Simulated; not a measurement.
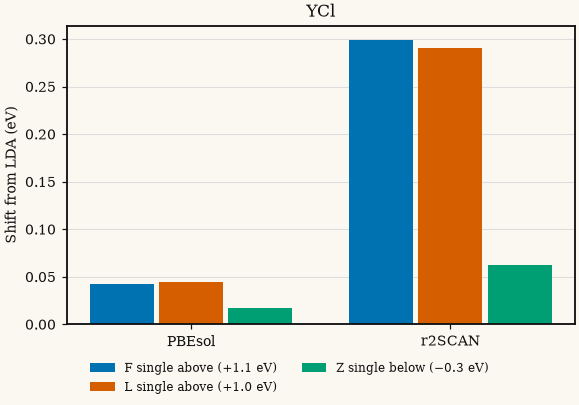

Levels near the Fermi level of YCl, space group R-3m (No. 166), 4 atoms in the primitive cell (a = 3.752 Å, c = 27.525 Å (hexagonal axes)), a metal, by three methods on one cell, as shifts from LDA. Each level is counted from the Fermi level of its run and named by k point, degeneracy (spin aside) and side; the legend gives its LDA energy. In reduced coordinates of the cell that was run, F is (0.5, 0.5, 0), L is (0.5, 0, 0) and Z is (0.5, 0.5, 0.5).

### Which method departs most from LDA, and how?

r2SCAN: it moves F single above by +0.30 eV, L single above by +0.29 eV and Z single below by +0.06 eV. At these levels the other method stays within 0.04 eV of LDA.

```csv
method,F single above (eV),L single above (eV),Z single below (eV)
LDA,1.15,1.03,−0.27
PBEsol,1.19,1.08,−0.25
r2SCAN,1.45,1.32,−0.21
```

Settings. LDA: all-electron LAPW, 8×8×8 k mesh, Fermi-Dirac smearing of 0.05 eV. PBEsol: all-electron LAPW, 8×8×8 k mesh, Fermi-Dirac smearing of 0.05 eV. r2SCAN: all-electron LAPW, 8×8×8 k mesh, Fermi-Dirac smearing of 0.05 eV. No run carries moments or holds spin-orbit coupling.

With so many states at the Fermi level a magnetic or distorted state may lie lower. The Fermi levels are those of this mesh and smearing.

Wall time of the runs with 4 atoms in the input: PBEsol band structure, 35 s; LDA band structure, 35 s; r2SCAN band structure, 45 s. They ran on 2 threads of Arm Neoverse V1. The times give a sense of scale, and aren't a controlled comparison. The hosts were shared, so the times are rough. The program was a development build.
